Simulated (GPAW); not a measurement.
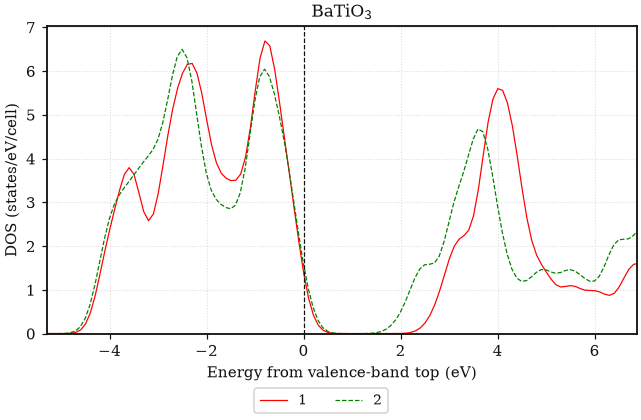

Total densities of states of BaTiO3, space group Amm2 (No. 38), 5 atoms in the primitive cell (a = 3.99 Å, b = 4.02 Å, c = 4.02 Å, α = 89.83°, β = 90.00°, γ = 90.00°), by two methods on the same cell. The DOS curves are built from the levels of the k mesh with Gaussians 0.55 eV wide, which also blur the band edges; ripples of that width can come from the mesh. Each is counted from its own valence-band top.

Which curve is which? The methods: TB-mBJ, LDA.

1 is TB-mBJ; 2 is LDA. TB-mBJ gives a gap of 2.62 eV and LDA gives a gap of 1.87 eV.

Settings. TB-mBJ: GPAW PAW data sets for LDA (gpaw-data 1.2.1), no spin polarisation, no spin-orbit coupling, 6×6×6 k mesh, 800 eV cutoff, Fermi-Dirac smearing of 0.05 eV (GPAW). LDA: PAW data sets generated in the run's folder for this functional, no spin polarisation, no spin-orbit coupling, 7×7×7 k mesh, 800 eV cutoff, Fermi-Dirac smearing of 0.05 eV (GPAW).

Gaps are the smallest over all k points computed. An odd mesh through Γ misses points on the zone boundary, where band edges often lie. LDA, GGA and most meta-GGA functionals understate gaps. TB-mBJ: the PAW data sets were made with another functional. TB-mBJ: this is a model potential built to give gaps, with no total energy.

Wall time of the runs with 5 atoms in the input: LDA single point, 4.5 min on one thread of Intel Xeon Platinum 8259CL (Skylake/Cascade Lake); TB-mBJ single point, 6.9 min on one thread of Arm Neoverse V1. The times give a sense of scale, and aren't a controlled comparison. The hosts were shared with other jobs.
